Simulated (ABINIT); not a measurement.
# Positron calculation, with input and output: Ti2Te2P (part 1 of 2)

System: Ti2Te2P (R-3m, 5 atoms in the cell).
Method: Kohn-Sham DFT of a periodic cell, LDA, JTH PAW LDA v2.0, no spin polarisation (ABINIT 10.8.3).

The structure derives from a Materials Project entry.

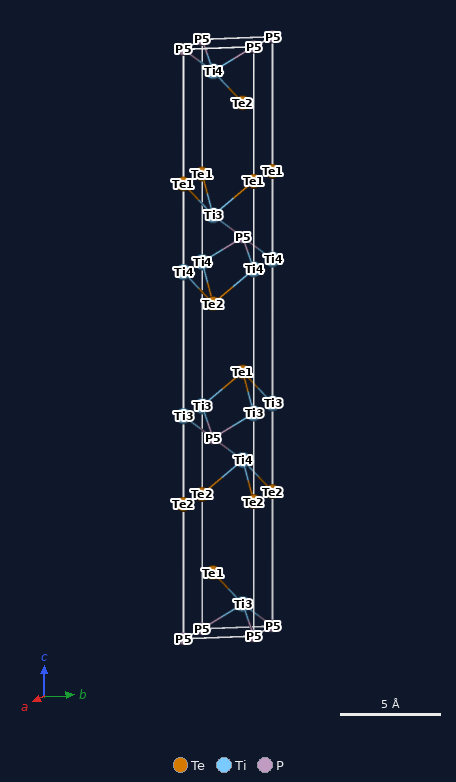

The structure as given in the input (ball-and-stick view of the cell 3 times as large as that of the calculation, set on its symmetry axes, seen slightly off an axis; atoms are numbered from 1 in the order of the input). An atom can appear more than once, as a periodic image.

### Input file
```
# Datasets
ndtset 2

# Pseudopotentials
pp_dirpath "./"
pseudos "Te.LDA_PW-JTH.xml, Ti.LDA_PW-JTH.xml, P.LDA_PW-JTH.xml"

# Structure
acell 3*1.0 Angstrom
rprim
     1.8251794314     1.0537678360     9.9444565052
    -1.8251794314     1.0537678360     9.9444565052
     0.0000000000    -2.1075356720     9.9444565052
ntypat 3
znucl 52 22 15
natom 5
typat 1 1 2 2 3
xred
   0.7717472500   0.7717472500   0.7717472500
   0.2282527500   0.2282527500   0.2282527500
   0.3778373700   0.3778373700   0.3778373700
   0.6221626300   0.6221626300   0.6221626300
            0.0            0.0            0.0

# Plane-wave basis
ecut 15.0
pawecutdg 30.0

# Exchange and correlation
ixc 7

# SCF cycle
nstep 80

# Output
iomode 3
prteig 0
prtebands 0
prtwf 0

# Dataset 1: electrons
kptopt1 1
ngkpt1 6 6 6
nshiftk1 1
shiftk1 0.0 0.0 0.0
nband1 25
occopt1 3
tsmear1 0.05 eV
tolvrs1 1.0e-10
prtden1 1

# Dataset 2: positron in the electrons' density
positron2 1
ixcpositron2 3
getden2 1
kptopt2 0
nkpt2 1
kpt2 0.0 0.0 0.0
nband2 1
occopt2 2
occ2 1.0
posocc2 1.0
toldfe2 1.0e-7
nline2 10
nnsclo2 2
optforces2 0
optstress2 0
prtden2 0
```

Launched with:
```bash
abinit run.abi > log 2>&1
```

### Log
```
.Version 10.8.3 of ABINIT
 DATASET    1 : space group R-3 m (#166); Bravais hR (rhombohedral)
================================================================================
 Values of the parameters that define the memory need for DATASET  1.
     intxc =       0    ionmov =       0      iscf =      17    lmnmax =      18
     lnmax =       6     mgfft =      72  mpssoang =       3    mqgrid =    3001
     natom =       5  nloc_mem =       2    nspden =       1   nspinor =       1
    nsppol =       1      nsym =      12    n1xccc =       1    ntypat =       3
    occopt =       3   xclevel =       1
       mpw =        2184          nfft =      373248          nkpt =          32
 PAW method is used; the additional fine FFT grid is defined by:
   mgfftf=        96    nfftf =    884736
================================================================================
================================================================================

 DATASET    2 : space group R-3 m (#166); Bravais hR (rhombohedral)
================================================================================
 Values of the parameters that define the memory need for DATASET  2.
     intxc =       0    ionmov =       0      iscf =      17    lmnmax =      18
     lnmax =       6     mgfft =      72  mpssoang =       3    mqgrid =    3001
     natom =       5  nloc_mem =       2    nspden =       1   nspinor =       1
    nsppol =       1      nsym =      12    n1xccc =       1    ntypat =       3
    occopt =       2   xclevel =       1
       mpw =        1061          nfft =      373248          nkpt =           1
 PAW method is used; the additional fine FFT grid is defined by:
   mgfftf=        96    nfftf =    884736
================================================================================
================================================================================

--------------------------------------------------------------------------------
------------- Echo of variables that govern the present computation ------------
--------------------------------------------------------------------------------
 -outvars: echo values of preprocessed input variables --------
            acell      1.8897261259E+00  1.8897261259E+00  1.8897261259E+00 Bohr
              amu      1.27600000E+02  4.78800000E+01  3.09737620E+01
             ecut      1.50000000E+01 Hartree
           getden1          0
           getden2          1
              ixc           7
      ixcpositron1          1
      ixcpositron2          3
           jdtset        1    2
           kptopt1          1
           kptopt2          0
         kptrlatt        6    0    0      0    6    0      0    0    6
          kptrlen1     4.13890711E+01
          kptrlen2     3.00000000E+01
            natom           5
            nband1         25
            nband2          1
           ndtset           2
            ngfft          72      72      72
          ngfftdg          96      96      96
             nkpt1         32
             nkpt2          1
            nline1          4
            nline2         10
           nnsclo1          0
           nnsclo2          2
            nstep          80
             nsym          12
           ntypat           3
           occopt1          3
           occopt2          2
        optforces1          2
        optforces2          0
        optstress1          1
        optstress2          0
        pawecutdg      3.00000000E+01 Hartree
         positron1          0
         positron2          1
           prtden1          1
           prtden2          0
        prtebands           0
           prteig           0
            prtwf           0
            rprim      1.8251794314E+00  1.0537678360E+00  9.9444565052E+00
                      -1.8251794314E+00  1.0537678360E+00  9.9444565052E+00
                       0.0000000000E+00 -2.1075356720E+00  9.9444565052E+00
           shiftk1     0.00000000E+00  0.00000000E+00  0.00000000E+00
           shiftk2     5.00000000E-01  5.00000000E-01  5.00000000E-01
          spgroup         166
           toldfe1     0.00000000E+00 Hartree
           toldfe2     1.00000000E-07 Hartree
           tolvrs1     1.00000000E-10
           tolvrs2     0.00000000E+00
           tsmear1     1.83746611E-03 Hartree
           tsmear2     1.00000000E-02 Hartree
            typat      1  1  2  2  3
           useylm           1
           xangst      1.2456654435E-17  6.8446393729E-18  2.3023820882E+01
                      -6.3115560155E-17 -6.8446393729E-18  6.8095486337E+00
                       1.5450623451E-16  5.0779542128E-17  1.1272161876E+01
                       4.8129388371E-17  6.7230615759E-17  1.8561207640E+01
                       0.0000000000E+00  0.0000000000E+00  0.0000000000E+00
            xcart      2.3539665328E-17  1.2934493845E-17  4.3508715839E+01
                      -1.1927112298E-16 -1.2934493845E-17  1.2868181959E+01
                       2.9197446797E-16  9.5959427421E-17  2.1301298793E+01
                       9.0951362628E-17  1.2704745106E-16  3.5075599005E+01
                       0.0000000000E+00  0.0000000000E+00  0.0000000000E+00
             xred      7.7174725000E-01  7.7174725000E-01  7.7174725000E-01
                       2.2825275000E-01  2.2825275000E-01  2.2825275000E-01
                       3.7783737000E-01  3.7783737000E-01  3.7783737000E-01
                       6.2216263000E-01  6.2216263000E-01  6.2216263000E-01
                       0.0000000000E+00  0.0000000000E+00  0.0000000000E+00
            znucl       52.00000   22.00000   15.00000

================================================================================

 chkinp: Checking input parameters for consistency, jdtset=   1.

 chkinp: Checking input parameters for consistency, jdtset=   2.

================================================================================
== DATASET  1 ==================================================================

--- !DatasetInfo
iteration_state: {dtset: 1, }
dimensions: {natom: 5, nkpt: 32, mband: 25, nsppol: 1, nspinor: 1, nspden: 1, mpw: 2184, }
cutoff_energies: {ecut:  15.0, pawecutdg:  30.0, }
electrons: {nelect:   4.10000000E+01, charge:   0.00000000E+00, occopt:   3.00000000E+00, tsmear:   1.83746611E-03, }
meta: {optdriver: 0, ionmov: 0, optcell: 0, iscf: 17, paral_kgb: 0, }
...

 Exchange-correlation functional for the present dataset will be:
  LDA: Perdew-Wang 92 LSD fit to Ceperley-Alder data - ixc=7
  J.P.Perdew and Y.Wang, PRB 45, 13244 (1992)

 Real(R)+Recip(G) space primitive vectors, cartesian coordinates (Bohr,Bohr^-1):
 R(1)=  3.4490893  1.9913326 18.7922993  G(1)=  0.1449658  0.0836960  0.0177378
 R(2)= -3.4490893  1.9913326 18.7922993  G(2)= -0.1449658  0.0836960  0.0177378
 R(3)=  0.0000000 -3.9826652 18.7922993  G(3)=  0.0000000 -0.1673921  0.0177378
 Unit cell volume ucvol=  7.7442508E+02 bohr^3
 Angles (23,13,12)=  2.06870368E+01  2.06870368E+01  2.06870368E+01 degrees

 Coarse grid specifications (used for wave-functions):

 getcut: wavevector=  0.0000  0.0000  0.0000  ngfft=  72  72  72
         ecut(hartree)=     15.000   => boxcut(ratio)=   2.15074

 Fine grid specifications (used for densities):

 getcut: wavevector=  0.0000  0.0000  0.0000  ngfft=  96  96  96
         ecut(hartree)=     30.000   => boxcut(ratio)=   2.02691

--- Pseudopotential description ------------------------------------------------
- pspini: atom type   1  psp file is ./Te.LDA_PW-JTH.xml
 Pseudopotential format is: paw10
 basis_size (lnmax)=  4 (lmn_size=  8), orbitals=   0   0   1   1
 Spheres core radius: rc_sph= 2.31107438
 Shapefunction is SIN type: shapef(r)=[sin(pi*r/rshp)/(pi*r/rshp)]**2
 Radius for shape functions =  2.10488624
 Compensation charge density is not taken into account in XC energy/potential

- pspini: atom type   2  psp file is ./Ti.LDA_PW-JTH.xml
 Pseudopotential format is: paw10
 basis_size (lnmax)=  6 (lmn_size= 18), orbitals=   0   0   1   1   2   2
 Spheres core radius: rc_sph= 2.30802695
 Shapefunction is BESSEL type: shapef(r,l)=aa(1,l)*jl(q(1,l)*r)+aa(2,l)*jl(q(2,l)*r)
 Radius for shape functions =  2.01037111
 Compensation charge density is not taken into account in XC energy/potential

- pspini: atom type   3  psp file is ./P.LDA_PW-JTH.xml
 Pseudopotential format is: paw10
 basis_size (lnmax)=  4 (lmn_size=  8), orbitals=   0   0   1   1
 Spheres core radius: rc_sph= 1.60765221
 Shapefunction is SIN type: shapef(r)=[sin(pi*r/rshp)/(pi*r/rshp)]**2
 Radius for shape functions =  1.60765221
 Compensation charge density is not taken into account in XC energy/potential

   1.09792639E+04                                ecore*ucvol(ha*bohr**3)
--------------------------------------------------------------------------------

================================================================================

--- !BeginCycle
iteration_state: {dtset: 1, }
solver: {iscf: 17, nstep: 80, nline: 4, wfoptalg: 10, }
tolerances: {tolvrs: 1.00E-10, }
...

     iter   Etot(hartree)      deltaE(h)  residm     nres2
 ETOT  1  -139.92381847473    -1.399E+02 3.826E+00 1.086E+02
 ETOT  2  -141.21768724904    -1.294E+00 2.778E-02 4.747E+01
 ETOT  3  -141.20331547707     1.437E-02 2.756E-02 1.602E+01
 ETOT  4  -141.19611839079     7.197E-03 3.139E-02 6.682E-01
 ETOT  5  -141.19590055645     2.178E-04 6.991E-03 3.545E-01
 ETOT  6  -141.19561926100     2.813E-04 2.714E-03 1.850E-02
 ETOT  7  -141.19559466765     2.459E-05 2.116E-03 2.657E-02
 ETOT  8  -141.19558205459     1.261E-05 7.633E-04 7.366E-03
 ETOT  9  -141.19557796820     4.086E-06 1.033E-03 7.723E-04
 ETOT 10  -141.19557772076     2.474E-07 1.148E-03 2.508E-05
 ETOT 11  -141.19557774890    -2.814E-08 9.940E-04 6.307E-06
 ETOT 12  -141.19557774838     5.183E-10 1.007E-03 5.735E-07
 ETOT 13  -141.19557774840    -2.646E-11 7.551E-04 2.844E-08
 ETOT 14  -141.19557774845    -4.201E-11 5.639E-04 2.573E-09
 ETOT 15  -141.19557774845    -6.111E-12 4.562E-04 6.205E-10
 ETOT 16  -141.19557774845     1.251E-12 2.535E-04 2.987E-11

 At SCF step   16       nres2   =  2.99E-11 < tolvrs=  1.00E-10 =>converged.

 Cartesian components of stress tensor (hartree/bohr^3)
  sigma(1 1)=  1.78367946E-04  sigma(3 2)=  0.00000000E+00
  sigma(2 2)=  1.78367948E-04  sigma(3 1)=  0.00000000E+00
  sigma(3 3)=  1.59362496E-04  sigma(2 1)=  0.00000000E+00

--- !ResultsGS
iteration_state: {dtset: 1, }
comment   : Summary of ground state results
lattice_vectors:
- [  3.4490893,   1.9913326,  18.7922993, ]
- [ -3.4490893,   1.9913326,  18.7922993, ]
- [  0.0000000,  -3.9826652,  18.7922993, ]
lattice_lengths: [  19.20969,   19.20969,   19.20969, ]
lattice_angles: [ 20.687,  20.687,  20.687, ] # degrees, (23, 13, 12)
lattice_volume:   7.7442508E+02
convergence: {deltae:  1.251E-12, res2:  2.987E-11, residm:  2.535E-04, diffor: null, }
etotal    :  -1.41195578E+02
entropy   :   0.00000000E+00
fermie    :  -3.34507539E-02
cartesian_stress_tensor: # hartree/bohr^3
- [  1.78367946E-04,   0.00000000E+00,   0.00000000E+00, ]
- [  0.00000000E+00,   1.78367948E-04,   0.00000000E+00, ]
- [  0.00000000E+00,   0.00000000E+00,   1.59362496E-04, ]
pressure_GPa:  -5.0614E+00
xred      :
- [  7.7175E-01,   7.7175E-01,   7.7175E-01, Te]
- [  2.2825E-01,   2.2825E-01,   2.2825E-01, Te]
- [  3.7784E-01,   3.7784E-01,   3.7784E-01, Ti]
- [  6.2216E-01,   6.2216E-01,   6.2216E-01, Ti]
- [  0.0000E+00,   0.0000E+00,   0.0000E+00,  P]
cartesian_forces: # hartree/bohr
- [ -8.93727867E-19,   1.72003041E-18,  -4.27603292E-03, ]
- [ -9.51828090E-19,  -1.37308571E-18,   4.27603292E-03, ]
- [ -5.17974534E-19,  -2.98246995E-18,  -3.46375972E-03, ]
- [  2.41894673E-18,   3.32941464E-18,   3.46375972E-03, ]
- [ -5.54162406E-20,  -6.93889390E-19,  -0.00000000E+00, ]
force_length_stats: {min:   6.96098733E-19, max:   4.27603292E-03, mean:   3.09591706E-03, }
...

 Integrated electronic density in atomic spheres:
 ------------------------------------------------
 Atom  Sphere_radius  Integrated_density
    1        2.31107          3.16225941
    2        2.31107          3.16225941
    3        2.30803         10.18542027
    4        2.30803         10.18542027
    5        1.60765          1.62632731

================================================================================

 ----iterations are completed or convergence reached----

 Mean square residual over all n,k,spin=   16.619E-07; max=  25.354E-05
 reduced coordinates (array xred) for    5 atoms
       0.771747250000      0.771747250000      0.771747250000
       0.228252750000      0.228252750000      0.228252750000
       0.377837370000      0.377837370000      0.377837370000
       0.622162630000      0.622162630000      0.622162630000
       0.000000000000      0.000000000000      0.000000000000
 rms dE/dt=  6.5404E-02; max dE/dt=  8.0356E-02; dE/dt below (all hartree)
    1       0.080356490258      0.080356490258      0.080356490258
    2      -0.080356490258     -0.080356490258     -0.080356490258
    3       0.065092009329      0.065092009329      0.065092009329
    4      -0.065092009329     -0.065092009329     -0.065092009329
    5       0.000000000000      0.000000000000      0.000000000000

 cartesian coordinates (angstrom) at end:
    1      0.00000000000000     0.00000000000000    23.02382088189813
    2     -0.00000000000000    -0.00000000000000     6.80954863370187
    3      0.00000000000000     0.00000000000000    11.27216187601248
    4      0.00000000000000     0.00000000000000    18.56120763958752
    5      0.00000000000000     0.00000000000000     0.00000000000000

 cartesian forces (hartree/bohr) at end:
    1     -0.00000000000000     0.00000000000000    -0.00427603291758
    2     -0.00000000000000    -0.00000000000000     0.00427603291758
    3     -0.00000000000000    -0.00000000000000    -0.00346375972458
    4      0.00000000000000     0.00000000000000     0.00346375972458
    5     -0.00000000000000    -0.00000000000000    -0.00000000000000
 frms,max,avg= 2.0093810E-03 4.2760329E-03   0.000E+00  0.000E+00  0.000E+00 h/b
```

Time and hardware: the ABINIT run behind this (5 atoms in its input) needed 7.9 min on one thread of Arm Neoverse V1. The host was shared, so the time is rough.
